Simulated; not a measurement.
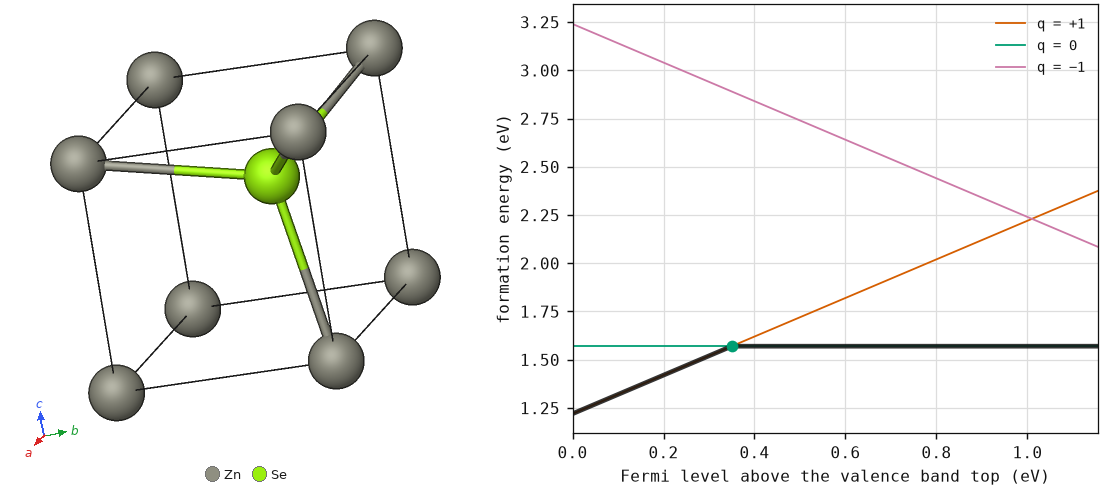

The picture above shows the formation energy of each charge state against the Fermi level for substitution (removed Zn, added Fe) in ZnSe. The thick line follows the lowest charge state; the axis spans the host's computed gap. The cell is drawn beside the plot.

Cell as given: a = 4.053 Å, b = 4.053 Å, c = 4.053 Å, α = 60.00°, β = 60.00°, γ = 60.00°; 2 atoms.

Method: charge states of a point defect in a periodic supercell, each relaxed, energies over the elements' standard states with the Fermi level at the host's valence band top, point-charge and potential alignment terms added, no band filling term, levels over that top; plane waves with PAW datasets; energies extrapolated to zero smearing. Level: PBE, allowed.

host atoms in supercell 32; wave cutoff 420 eV; k mesh 2×2×2; occupations Gaussian; smearing width 0.01 eV; k shift (0.5, 0.5, 0.5) (mesh steps); start displacement 0.05 Å; defect kind substitution; removed element Zn; added element Fe; defect place (0, 0, 0) (fraction of the host cell vector); host gap 1.155 eV; static dielectric xx yy zz (10.79, 10.79, 10.79).

At which Fermi levels does the stable charge change?

The stable charge changes at 0.35 eV (+1/0) above the valence band top.

Which charge is stable in p-type, intrinsic and n-type conditions?

Of the charges run, the lowest is +1 at the valence band top, 0 at mid-gap and 0 at the conduction band bottom, 1.16 eV higher.

Caveats: a crossing between the sampled k points may be missed; another magnetic order may lie lower; charged cell in a neutralising background; coarse k mesh; potential alignment in doubt; random start near the defect, other minima possible; small supercell.

The computed values:

```tsv
charge	formation energy with the Fermi level at the valence band top (eV)
+1	1.22
0	1.57
-1	3.24
```

Wall times with 32 atoms in the input: PBE single point, 12 s on 4 threads of Intel Xeon Platinum 8488C (Sapphire Rapids); PBE relaxation (3 runs), 5.6 to 11 min each on 4 threads of Arm Neoverse V2. Launch command: `dft run input.yaml --threads 4 --pin off --max-ram 10240MiB --backend cpu --events-out ev --progress --plain --runs-dir out`. The times give a sense of scale, and aren't a controlled comparison. The machines were shared, so the times are rough. The program was a development build.
